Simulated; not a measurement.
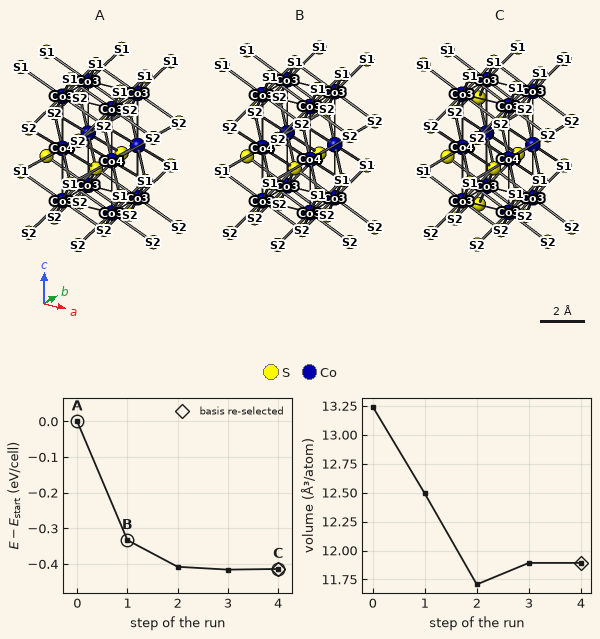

Frames of a relaxation of crystalline CoS (a generated structure, set up in P6_3/mmc) (coarse preliminary run), marked on the history of the run. Style: ball-and-stick. Shown: the cell of the calculation, slightly off an axis.

Case: Rh → Co, Te → S on all its sites, cell and atoms relaxed.

The calculation used DFT PBEsol, scalar-relativistic, plane waves, PAW.

Input file:
```yaml
crystal:
  lattice:
    - [3.5234209781, 0.0, 0.0]
    - [-1.7617104891, 3.0513720753, 0.0]
    - [0.0, 0.0, 4.9274936896]
  atoms:
    - { symbol: S, position: [0.3333333333, 0.6666666667, 0.25], spin: 0.01 }
    - { symbol: S, position: [0.6666666667, 0.3333333333, 0.75], spin: 0.01 }
    - { symbol: Co, position: [0.0, 0.0, 0.0], spin: 0.15 }
    - { symbol: Co, position: [0.0, 0.0, 0.5], spin: 0.15 }
basis:
  ecutwfc: 420
kpoints:
  mp_grid: { grid: [6, 6, 4] }
hamiltonian:
  xc: pbesol
scf:
  occupations: { method: gaussian, width: 0.1 }
output:
  forces: true
  stress: true
  eigenvalues: true
  populations: true
magnetization:
  spin_polarized: true
relax:
  adjacent_minimum: "off"
  f_tol: 0.05
  max_steps: 60
  cell: { stress_tol: 0.5 }
```

Run as
```bash
dft run input.yaml --threads 1 --pin off --max-ram 2560MiB --backend cpu --events-out ev --progress --plain --runs-dir out
```

> What happens along the run?

Over 3 accepted moves (4 points after the start) the energy falls by 0.414 eV per cell of the calculation. All forces vanish by symmetry, so only the cell relaxes. Pressure: −14.67 GPa at the start and −0.02 GPa at the end. The SCF was repeated once at an unchanged geometry on a basis and grid sized afresh for the cell, which shifted the energy by 1.8 meV per cell of the calculation at most. The atoms keep their places relative to the cell (all moves are under 0.005 Å). Cell: a = b 3.523 → 3.305 Å (−6.2 %), c 4.927 → 5.030 Å (+2.1 %). Volume −10.2 %. Among the contacts that change: S1–Co3 2.378 → 2.285 Å, Co3–Co4 2.464 → 2.515 Å. Bond angles that change, for instance: Co3–S1–Co4 62.4° → 66.8°, S1–Co3–S2 84.4° → 87.4°, Co3–S1–Co3 95.6° → 92.6°. The space group stays P6_3/mmc (No. 194). The program noted that the starting moments weren't kept. Energy changes below include the shifts from bases selected anew. From step 0 to 1: volume −5.7 %, energy −0.333 eV per cell of the calculation. From step 1 to 4: volume −4.8 %, energy −80.9 meV per cell of the calculation.

Timing: the PBEsol cell relaxation behind this (4 atoms in its input) took 28 s on one thread of Arm Neoverse V1, with a peak memory of 0.35 GiB. The host was shared, so the time is rough. The program was a development build.
